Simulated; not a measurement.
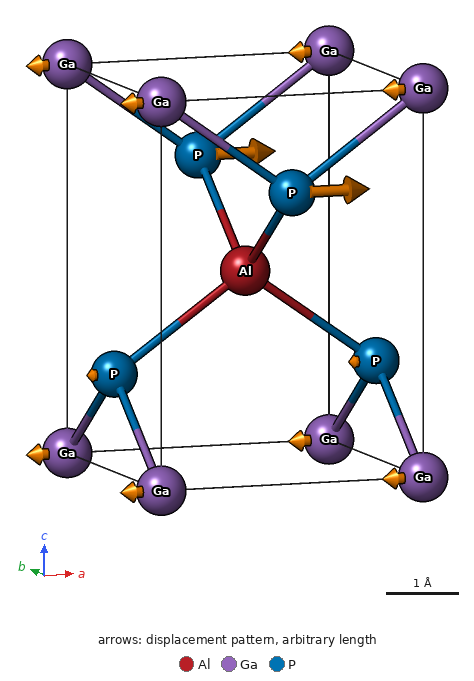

One vibrational mode of a crystal of AlGaP$_{2}$ at the zone centre. The orange arrows give the relative displacements of the atoms. A ball-and-stick model of the cell of the calculation, seen slightly off an axis.

The calculation used DFT PBE, scalar-relativistic, plane waves, PAW. (plane-wave cutoff 420 eV; k-point mesh 8 × 8 × 6; occupations fixed; no spin polarisation)

Frequencies are those without the non-analytic (LO–TO) term.

Describe the mode and give its frequency.

Answer. This is the E mode (doubly degenerate; one member of the set is drawn) at 334 cm⁻¹, optical level 3 of 6, counted from below, infrared- and Raman-active by symmetry. The Al atoms hardly move; all motion is along a; it stretches the shortest Ga–P bonds (2.39 Å); the kinetic energy is shared as P 77 %, Ga 23 %. Its infrared intensity is 8.1 (D/Å)²/amu for the set.

Timing: the PBE phonon run behind this needed 7.1 min of wall time on one thread of Intel Xeon Platinum 8488C (Sapphire Rapids), with a peak memory of 1.5 GiB. The host was shared, so the time is rough. The program was a development build.
